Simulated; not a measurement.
Start from this file.

```xyz
6
Lattice="3.9781 0.0000 0.0000 -1.9891 3.4452 0.0000 0.0000 0.0000 5.4404" Properties=species:S:1:pos:R:3 pbc="T T T"
Ni    1.9891    1.1484    1.3601
Ni    0.0000    2.2968    4.0803
Ni    0.0000    0.0000    0.0000
Ni    0.0000    0.0000    2.7202
Ge    1.9891    1.1484    4.0803
Ge    0.0000    2.2968    1.3601
```

**Summarise the structure in words.**

The solid is Ni₂Ge. The symmetry is that of P6_3/mmc (No. 194), on a primitive hexagonal lattice. In terms of structure types, this is Ni₂In type. The cell comprises 2 formula units: 4 Ni, 2 Ge. The neighbours of Ge are eleven Ni at 2.30 to 2.72 Å. Some metal-metal contacts may not be counted. The bonds build a three-dimensional framework.

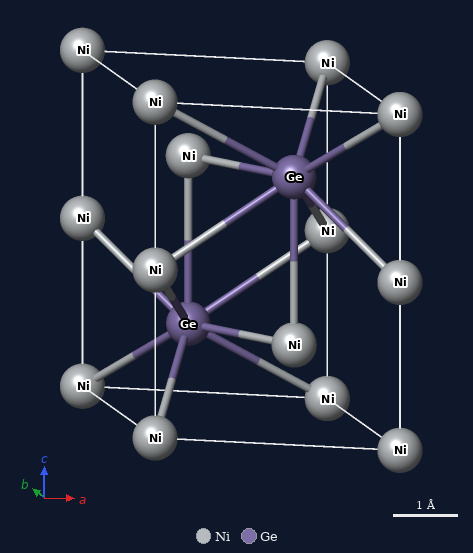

Crystal structure, ball-and-stick style, seen slightly off an axis. The lines enclose the conventional unit cell; boundary atoms appear with their images. Colours: nickel light grey, germanium purple.

The cell started as a structure listed in the Materials Project. The cell was then strained or its atoms displaced on purpose. An electronic-structure calculation with the program was run on it.

At this level of theory the run's own cell isn't at rest (stretched, at -10 GPa), so its distances can differ from those at equilibrium, the more so the softer the solid.

A run of the r2SCAN single point behind this (6 atoms in its input) took 24 s on 2 threads of virtual AMD Turin (Zen 5), with a peak memory of 0.87 GiB. The command was `dft run input.yaml --threads 2 --pin off --max-ram 5120MiB --backend cpu --events-out ev --progress --plain --runs-dir out`. The host was shared, so the time is rough. The program was a development build.
